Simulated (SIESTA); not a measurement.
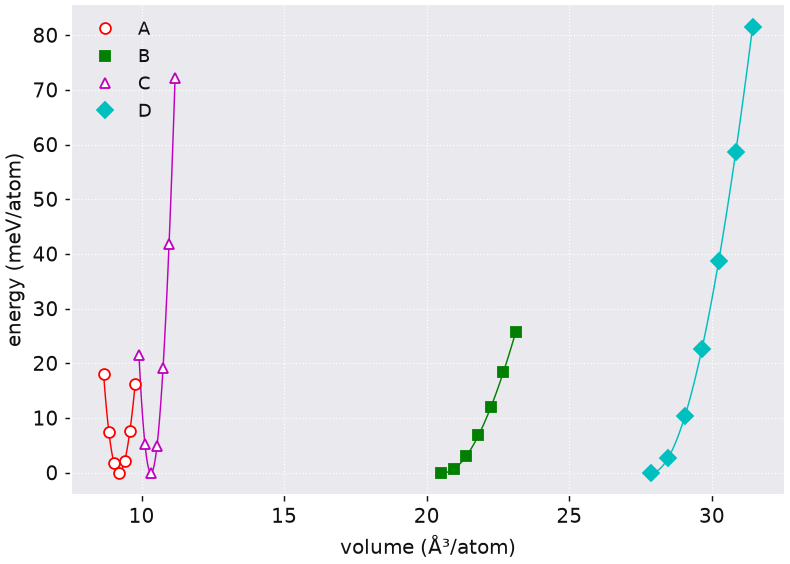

The picture above shows the energy against volume, with one curve for each compound, for MgO, NaCl, WC and YSb (all in space group Fm-3m (No. 225)). The labels are replaced by letters.

Method: DFT in numerical atomic orbitals with pseudopotentials, no spin polarisation; energies at scaled volumes of the given cell, shape and fractions fixed, counted from the fit's minimum, third-order Birch-Murnaghan fit (SIESTA 5.4.2). Level: LDA.

occupations Fermi–Dirac; smearing width 0.05 eV; potentials PseudoDojo 0.4 standard, converted to PSML, two zetas on semicore shells.

Which letter stands for which compound?

A: MgO; B: NaCl; C: WC; D: YSb.

Caveats: the fit and the printed pressures may not fully agree, or the minimum may lie near the end of the range (NaCl, YSb); mulliken charges of long orbitals; short basis over semicore shells (WC).

Time and hardware: 4 timed runs behind this (LDA equation of state; inputs of 2 atoms) needed 2.7 to 8.1 min of wall time each, on one thread of Arm Neoverse V1 or Arm Neoverse V2. The hosts were shared with other jobs, which can slow a run.
